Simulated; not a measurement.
## Ir: 5 runs along one coordinate

System: Ir (8 atoms in the cell).
Method: DFT PBE, scalar-relativistic, plane waves, PAW, no spin polarisation.

The 5 runs differ only in the geometry, by a shift of atoms along one path in a fixed cell. The shift s is measured from run 3: Ir1 moves along the Cartesian direction (0.71, −0.71, 0.00). The structure derives from an entry of the Crystallography Open Database.

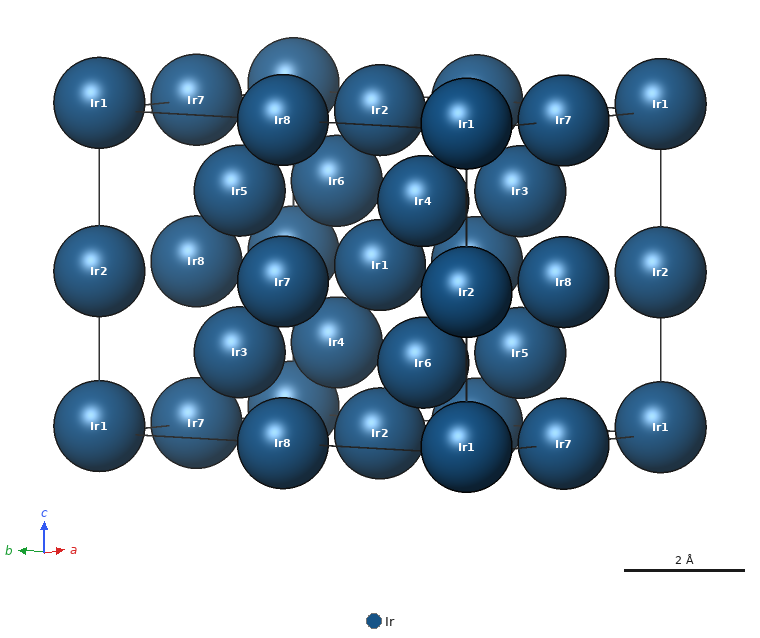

Figure 1. The structure of run 3 (spheres-only view of the cell 2 times as large as that of the calculation, set on its symmetry axes, seen at an oblique angle; atoms are numbered from 1 in the order of the input). An atom can appear more than once, as a periodic image.

**Input of run 3**
```yaml
crystal:
  lattice:
    - [-3.8394, 3.8394, 0.0]
    - [-3.8394, 0.0, 3.8394]
    - [0.0, 3.8394, 3.8394]
  atoms:
    - { symbol: Ir, position: [-0.0207192564, 0.0, 0.0] }
    - { symbol: Ir, position: [0.5, 0.0, 0.0] }
    - { symbol: Ir, position: [0.0, 0.5, 0.0] }
    - { symbol: Ir, position: [0.0, 0.0, 0.5] }
    - { symbol: Ir, position: [0.5, 0.5, 0.0] }
    - { symbol: Ir, position: [0.5, 0.0, 0.5] }
    - { symbol: Ir, position: [0.0, 0.5, 0.5] }
    - { symbol: Ir, position: [0.5, 0.5, 0.5] }
basis:
  ecutwfc: 420
kpoints:
  mp_grid: { grid: [12, 12, 12] }
hamiltonian:
  xc: pbe
scf:
  occupations: { method: gaussian, width: 0.15 }
output:
  forces: true
  stress: true
  eigenvalues: true
```

Command:
```bash
dft run input.yaml --threads 2 --pin off --max-ram 5120MiB --backend cpu --events-out ev --progress --plain --runs-dir out
```

Run 4 differs from it as follows:
```diff
-    - { symbol: Ir, position: [-0.0207192564, 0.0, 0.0] }
+    - { symbol: Ir, position: [-0.0310880931, 0.0, 0.0] }
```

**Results, with one run withheld**

| run | shift s of Ir1 (Å) | free energy per atom, from the lowest run given (meV) | pressure (GPa) | force along the path (eV/Å) |
| --- | --- | --- | --- | --- |
| 1 | −0.3375 | 48.74 | 11.58 | 3.892 |
| 2 | −0.0562 | 0.00 | 9.23 | −0.876 |
| 3 | 0.0000 | 9.33 | 9.69 | −1.790 |
| 4 | 0.0563 | ? | ? | ? |
| 5 | 0.1688 | 80.49 | 13.04 | −5.158 |

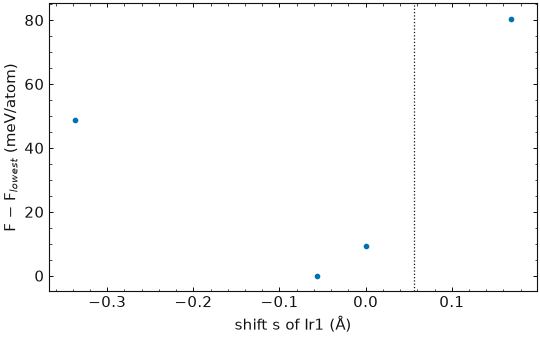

Figure 2. Free energy per atom of the runs given; the dotted line marks run 4.

What should run 4 give?

A quadratic polynomial in the coordinate, fitted to the 4 runs given, misses them by at most 0.45 meV per atom. With x = s + 0.0562, it reads F = −0.40318 + 121.88 x + 1054.7 x² (meV per atom). At run 4 it gives 26.66 meV per atom, and the run itself gives 25.37. The slope of the fit gives a force −dF/ds of −2.874 eV/Å along the path (summed over the atoms that move), and the printed forces give −2.784 eV/Å. The fit has its minimum at s = −0.1140 Å. The fit misses that run by 1.29 meV per atom.

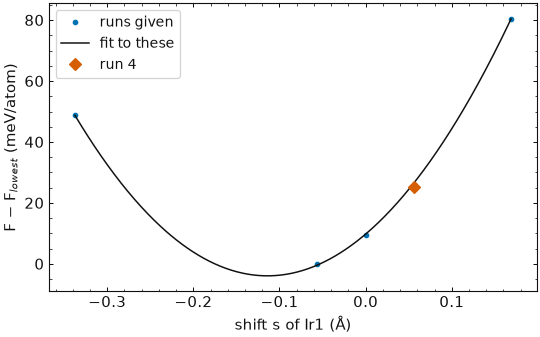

Figure 3. The fit and the withheld run.

**Output, shortened to warnings, some set-up lines, iterations and results (run 4)**
```
Basis set: ecut = 420 eV, 2229 PW (Γ), exchange–correlation on 80×80×80 points (8 copies of the dense FFT grid, shifted against one another)
Symmetry: 4 space group operations
k-points: 280 of 1728 (time reversal used)
Initial density: superposition of atomic densities (neutral atoms: chi_scale 0, normalization atom), corrected by the library's trained network
[...]
SCF iter   1: F=—  HF=-95482.197248 eV  |F-HF|=—  |Δ(HF+E_count)|=         —  Δρ=4.39e-3  dr2=4.39e-3  ethr=1.77e-3  ⟨swp⟩=5.0  Hψ=72602  notcnv=0  defer=80
SCF iter   2: F=—  HF=-95482.207429 eV  |F-HF|=—  |Δ(HF+E_count)|=   1.02e-2  Δρ=2.52e-3  dr2=1.52e-3  ethr=3.23e-6  ⟨swp⟩=3.1  Hψ=51467  notcnv=0  defer=80
SCF iter   3: F=—  HF=-95482.210227 eV  |F-HF|=—  |Δ(HF+E_count)|=   2.80e-3  Δρ=1.81e-4  dr2=2.88e-5  ethr=1.12e-6  ⟨swp⟩=2.0  Hψ=31770  notcnv=0  defer=80
SCF iter   4: F=—  HF=-95482.210227 eV  |F-HF|=—  |Δ(HF+E_count)|=   2.21e-7  Δρ=9.28e-5  dr2=6.63e-6  ethr=2.12e-8  ⟨swp⟩=2.4  Hψ=30029  notcnv=0  defer=80
SCF iter   5: F=—  HF=-95482.210228 eV  |F-HF|=—  |Δ(HF+E_count)|=   8.49e-7  Δρ=1.12e-5  dr2=1.84e-7  ethr=4.88e-9  ⟨swp⟩=2.0  Hψ=31846  notcnv=0  defer=80
SCF iter   6: F=-95482.210228 eV  HF=-95482.210228 eV  |F-HF|=8.15e-10  |Δ(HF+E_count)|=   2.95e-8  Δρ=2.63e-6  dr2=4.32e-9  ethr=7.35e-11  ⟨swp⟩=7.6  Hψ=81184  notcnv=0
SCF 1 converged in 6 iterations: F = -95482.210228 eV  dr2 = 4.32e-9
SCF converged after 6 iterations
Free energy (F): -95482.210228 eV
Harris-Foulkes:  -95482.210228 eV  (|F-HF|=8.15e-10)
Internal energy: -95482.125138 eV  (E = F + TS)
E sigma→0 (E₀):  -95482.167683 eV
Entropy (-TS):   -0.085090 eV (-10.636 meV/atom)
Fermi energy:    25.836740 eV
--- Per-component energies (eV) ---
  E_band       = -660.192637
  E_kinetic    = 4989.509303
  E_local      = -8541.150429  (includes V_loc(G=0)·N_el)
  E_nonlocal   = 581.104660
  E_hartree    = 3285.053022
  E_xc         = -2146.356561
  E_vxc        = -2404.340397  (∫ρ·V_xc dr)
  E_paw        = -73787.657477  (= ΣΔE_a)
  E_vpaw       = -1855.420210  (= ΣTr[D̂ρ^β])
  E_aug_tail   = 0.000456  (compensation charges beyond the density's cutoff)
  E_ewald      = -19862.628113
  E_smearing   = -0.085090  (= −TS)
  E_closure    = 0.000000  (closes the sum)
  Σ components = -95482.210228   (vs F -95482.210228, Δ=0.00e0)
--- Forces (eV/Å), atoms counted from 1 ---
  atom   1  Ir    -1.96884754     1.96884754     0.00000000
  atom   2  Ir     0.92272900    -0.92272900     0.00000000
  atom   3  Ir     0.40502545    -0.07020454    -0.40312175
  atom   4  Ir     0.07020454    -0.40502545    -0.40312175
  atom   5  Ir     0.07020454    -0.40502545     0.40312175
  atom   6  Ir     0.40502545    -0.07020454     0.40312175
  atom   7  Ir     0.00416584    -0.00416584     0.00000000
  atom   8  Ir     0.09149184    -0.09149184     0.00000000
  max |Σ_I F_I| component: 8.66e-7 eV/Å
--- Stress (GPa, compression-positive) ---
       10.657229      -1.236175       0.000000
       -1.236175      10.657229       0.000000
        0.000000       0.000000      10.109897
  P = ⅓ Tr σ = 10.4748 GPa (104.748 kbar)
```

Notes: Spin–orbit coupling is left out, which matters for Ir.

Run times: 5 timed runs behind this (PBE single point; inputs of 8 atoms) took 50 to 54 s of wall time each (median 53 s), on 2 threads of Intel Xeon Platinum 8488C (Sapphire Rapids). The hosts were shared, and the program was a development build.
